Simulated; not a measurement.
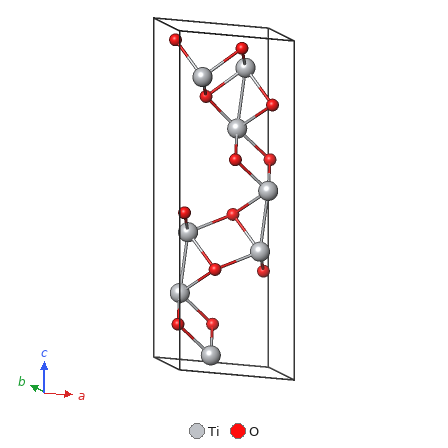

System: Ti₂O₃, space group P2_1/m (No. 11). The picture shows the cell.

Starting cell:
```xyz
20
Lattice="-5.1566 0.0000 0.0064 0.0000 -3.0078 0.0000 2.1934 0.0000 14.1415" Properties=species:S:1:pos:R:3 pbc="T T T"
Ti   -0.4389   -2.2559    2.8771
Ti   -1.9205   -2.2559    9.9510
Ti   -1.8931   -2.2559   12.5169
Ti   -0.4115   -2.2559    5.4430
Ti   -3.1076   -0.7520    5.1215
Ti    0.5674   -0.7520   12.1890
Ti   -1.5986   -0.7520    0.6134
Ti   -3.0802   -0.7520    7.6874
O    -1.2327   -0.7520    4.2107
O    -2.7143   -0.7520   11.2847
O     0.0557   -0.7520    1.7893
O    -1.4259   -0.7520    8.8632
O    -4.0061   -2.2559    4.1044
O    -0.3311   -2.2559   11.1720
O    -0.9945   -0.7520   13.5340
O     0.4871   -0.7520    6.4600
O    -2.0931   -2.2559    1.7012
O    -3.5747   -2.2559    8.7752
O     1.3887   -2.2559   13.4213
O    -2.2863   -2.2559    6.3537
```

Calculation: rigid slide of a crystal across a plane by tilting cell vector c, one fault a cell, unrelaxed, by plane-wave density functional theory with PAW datasets, free energies less that of the undisturbed cell; scalar-relativistic. Level: r2SCAN, no spin polarisation.

```json
{"setting": "wave cutoff", "value": "500 eV"}
{"setting": "k mesh", "value": "7×11×3"}
{"setting": "occupations", "value": "Gaussian"}
{"setting": "smearing width", "value": "0.03 eV"}
{"setting": "k shift", "value": "(0, 0, 0) (mesh steps)"}
{"setting": "start", "value": "relaxed"}
{"setting": "height of the cut", "value": "0 (fraction of cell vector c)"}
{"setting": "slip vector", "value": "(1, 0) (multiples of cell vectors a and b)"}
```

Predict the fault energy, shear traction and gap on the k mesh against slip. The slip takes the values 0.0, 0.2, 0.4, 0.6.

The highest fault energy among the points, a lower bound to the barrier to rigid slip along this vector, is 9800 mJ/m² at slip 0.4; no local minimum, hence no metastable fault, shows among the points. The shear traction goes from 0 GPa at slip 0.0 to −9 GPa at 0.6, not monotonically, with a high of 159 GPa at 0.2 and a low of −152 GPa at 0.4. The gap on the k mesh is zero at slip 0.4 and open elsewhere, at most 0.368 eV at 0.0.

```tsv
slip (fraction of the slip vector)	fault energy (mJ/m²)	shear traction (GPa)	gap on the k mesh (eV)
0.0	0.0	0	0.368
0.2	8077.3	159	0.020
0.4	9804.5	-152	0.000
0.6	1259.5	-9	0.084
```

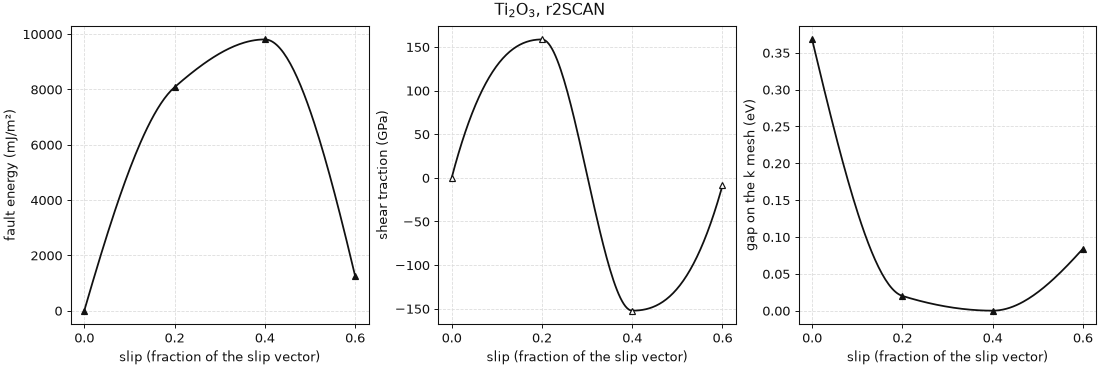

Caveats: atoms far too close at some points of the scan; gap closes along the scan on a mesh chosen for the insulator; narrow smearing for a metal; no spin polarisation, a magnetic state may lie lower; odd k mesh can miss points on the zone edge.

Time and hardware: 4 of the runs behind this (r2SCAN single point; inputs of 20 atoms) took 46 s to 2.2 min of wall time each, on 2 threads of Intel Xeon 6975P-C (Granite Rapids). Launch command: `dft run input.yaml --threads 2 --pin off --max-ram 5120MiB --backend cpu --events-out ev --progress --plain --runs-dir out`. The hosts were shared with other jobs. The program was a development build.
